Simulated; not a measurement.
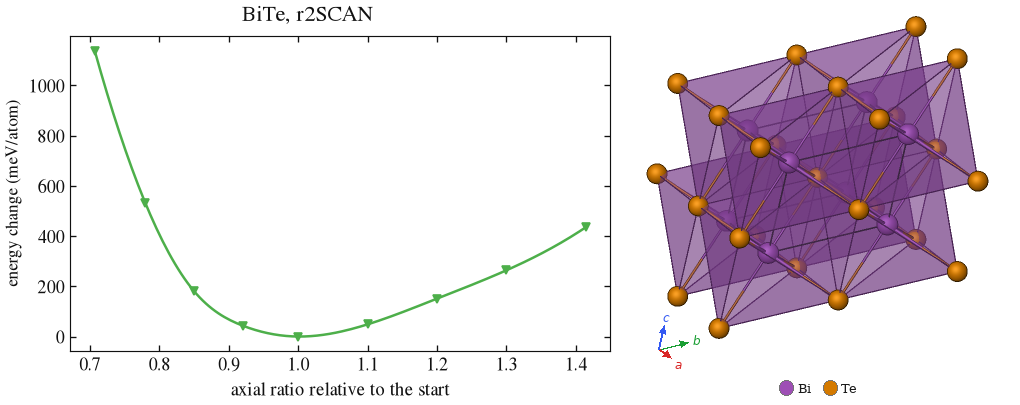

The picture above shows the energy change against relative axial ratio for BiTe, space group Fm-3m (No. 225). The cell is drawn beside the plot.

The given structure:
```yaml
crystal:
  lattice:
    - [0.00000, 3.23500, 3.23500]
    - [3.23500, 0.00000, 3.23500]
    - [3.23500, 3.23500, 0.00000]
  atoms:
    - { symbol: Bi, position: [0.00000, 0.00000, 0.00000] }
    - { symbol: Te, position: [0.50000, 0.50000, 0.50000] }
```

How it was computed, with an electronic-structure code: deformation of a crystal at fixed volume, lengths along the axis scaled against those across it, fractional coordinates fixed, by plane-wave density functional theory with PAW datasets, free energies less that of the undisturbed cell, pressure positive in compression; scalar-relativistic. Level: r2SCAN, no spin polarisation.

- wave cutoff: 500 eV
- k mesh: 14×14×14
- occupations: Gaussian
- smearing width: 0.15 eV
- k shift: (0, 0, 0) (mesh steps)
- start: as given
- path: tetragonal
- axis direction: (0, 0, 1) (Cartesian unit vector)

From this curve and the settings, what does the calculation give for the pressure at the same points?

The pressure goes from 16.1 GPa at relative axial ratio 0.707 to 10.6 GPa at 1.414, not monotonically, with a low of 0.0 GPa at 1.000.

```csv
axial ratio relative to the start,pressure (GPa)
0.707,16.1
0.780,8.3
0.850,3.0
0.920,0.7
1.000,0.0
1.100,0.8
1.200,2.9
1.300,5.8
1.414,10.6
```

Limits of the calculation: reference crystal is not relaxed.

Run times: 9 of the runs behind this (r2SCAN single point; inputs of 2 atoms) took 26 to 54 s of wall time each (median 44 s), on one thread of Arm Neoverse V1. Launch command: `dft run input.yaml --threads 1 --pin off --max-ram 2560MiB --backend cpu --events-out ev --progress --plain --runs-dir out`. The hosts were shared, and the program was a development build.
